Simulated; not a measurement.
# Calculations on PbF₂

Part 1: One mode

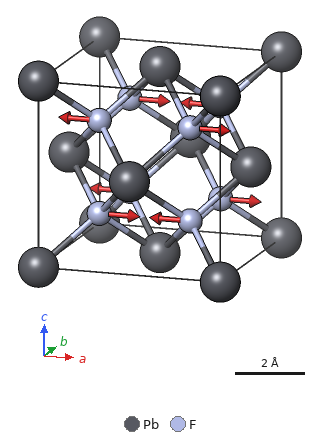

One vibrational mode of crystalline PbF2 relaxed at 20 GPa at the zone centre. Displacements are drawn as red arrows; their common scale and sign are arbitrary. A ball-and-stick model of the conventional cell (4 times the calculation's cell), seen slightly off an axis. Lengths and directions refer to the drawn axes.

Theory: DFT PBE+D3(BJ), scalar-relativistic, plane waves, PAW.

The input:
```yaml
crystal:
  lattice:
    - [0.0, 2.8037918342, 2.8037918342]
    - [2.8037918342, 0.0, 2.8037918342]
    - [2.8037918342, 2.8037918342, 0.0]
  atoms:
    - { symbol: Pb, position: [0.0, 0.0, 0.0] }
    - { symbol: F, position: [0.25, 0.25, 0.25] }
    - { symbol: F, position: [0.75, 0.75, 0.75] }
basis:
  ecutwfc: 420
kpoints:
  mp_grid: { grid: [8, 8, 8] }
hamiltonian:
  xc: pbe
  dispersion: d3bj
scf:
  occupations: { method: fixed }
output:
  eigenvalues: true
phonons:
  method: dfpt
  dielectric: true
  rigid_motions: translations
  eigenvectors: true
```

Command:
```bash
dft run input.yaml --threads 1 --pin off --max-ram 1228MiB --backend cpu --events-out ev --progress --plain --runs-dir out
```

Frequencies are those without the non-analytic (LO–TO) term.

Question: What mode is this, and where does it lie in the spectrum?

Answer: This is the T₂g mode (triply degenerate; one member of the set is drawn) at 330 cm⁻¹, the highest optical level, Raman-active by symmetry. The Pb atoms stay at rest; atoms of one kind move against one another, with no net shift of their sublattice.

Part 2: Softest mode

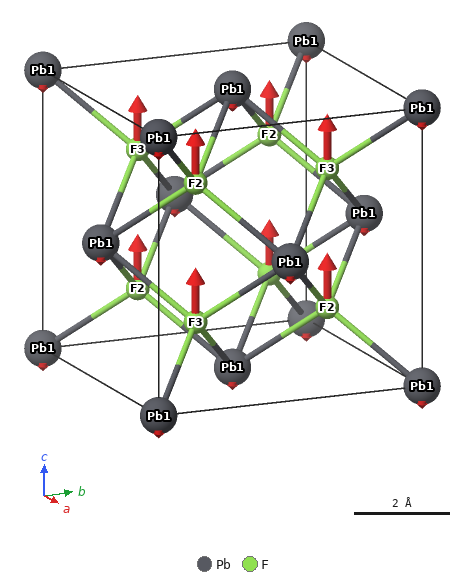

The lowest optical mode of crystalline PbF2 relaxed at −3 GPa, space group Fm-3m (No. 225), at the zone centre. The red arrows are the displacements of the atoms (eigenvector over the root of the mass), of arbitrary overall length and sign. A ball-and-stick model of the conventional cell (4 times the calculation's cell), seen slightly off an axis. Lengths and directions refer to the drawn axes.

All numbers below come from DFT PBE+D3(BJ), scalar-relativistic, plane waves, PAW.

Input
```yaml
crystal:
  lattice:
    - [0.0, 3.0297199009, 3.0297199009]
    - [3.0297199009, 0.0, 3.0297199009]
    - [3.0297199009, 3.0297199009, 0.0]
  atoms:
    - { symbol: Pb, position: [0.0, 0.0, 0.0] }
    - { symbol: F, position: [0.25, 0.25, 0.25] }
    - { symbol: F, position: [0.75, 0.75, 0.75] }
basis:
  ecutwfc: 420
kpoints:
  mp_grid: { grid: [8, 8, 8] }
hamiltonian:
  xc: pbe
  dispersion: d3bj
scf:
  occupations: { method: fixed }
output:
  eigenvalues: true
phonons:
  method: dfpt
  dielectric: true
  rigid_motions: translations
  eigenvectors: true
```

Run as
```bash
dft run input.yaml --threads 1 --pin off --max-ram 1228MiB --backend cpu --events-out ev --progress --plain --runs-dir out
```

Frequencies are those without the non-analytic (LO–TO) term.

Q: Is this crystal at a minimum with respect to the drawn distortion?

A: Yes: this softest mode has a real frequency, and so have all others here. That speaks for this wave vector alone: the rest of the zone isn't judged here. This is the T₁u mode (triply degenerate; one member of the set is drawn) at 74 cm⁻¹, the lowest optical level, infrared-active by symmetry. The F sublattice moves against the Pb sublattice, along c; the kinetic energy is shared as F 85 %, Pb 15 %. Its infrared intensity is 21 (D/Å)²/amu for the set. The value is the transverse one; the longitudinal partner lies at 298 cm⁻¹.

Part 3: Softest mode

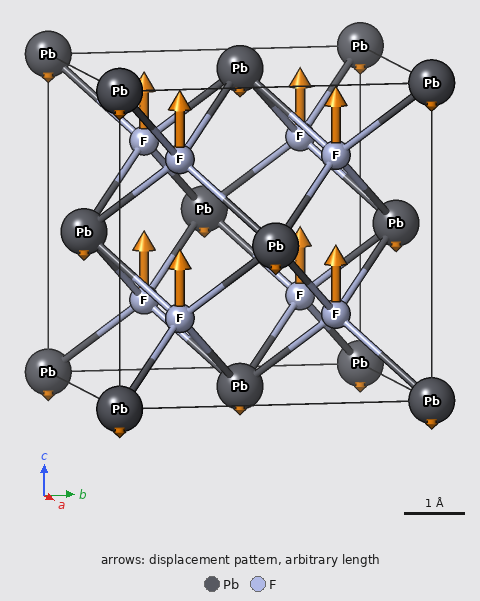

The lowest optical mode of solid PbF2 relaxed at 50 GPa, space group Fm-3m (No. 225), at the zone centre. The orange arrows are the displacements of the atoms (eigenvector over the root of the mass), of arbitrary overall length and sign. Style: ball-and-stick. Shown: the conventional cell (4 times the calculation's cell), slightly off an axis. Lengths and directions refer to the drawn axes.

These are results of an electronic-structure code, DFT PBE+D3(BJ), scalar-relativistic, plane waves, PAW, not measurements. (plane-wave cutoff 420 eV; k-point mesh 8 × 8 × 8; occupations fixed; target pressure 50 GPa; no spin polarisation)

Frequencies are those without the non-analytic (LO–TO) term.

Is this crystal at a minimum with respect to the drawn distortion?

Answer. Yes: this softest mode has a real frequency, and so have all others here. That speaks for this wave vector alone: the rest of the zone isn't judged here. This is the T₁u mode (triply degenerate; one member of the set is drawn) at 280 cm⁻¹, the lowest optical level, infrared-active by symmetry. The F sublattice moves against the Pb sublattice, along c; the kinetic energy is shared as F 85 %, Pb 15 %. Its infrared intensity is 27 (D/Å)²/amu for the set. The value is the transverse one; the longitudinal partner lies at 461 cm⁻¹.

Timing: 3 timed runs behind this (PBE+D3(BJ) phonon) took 68 to 89 s of wall time each, on one thread of Arm Neoverse N1. The hosts were shared, and the program was a development build.
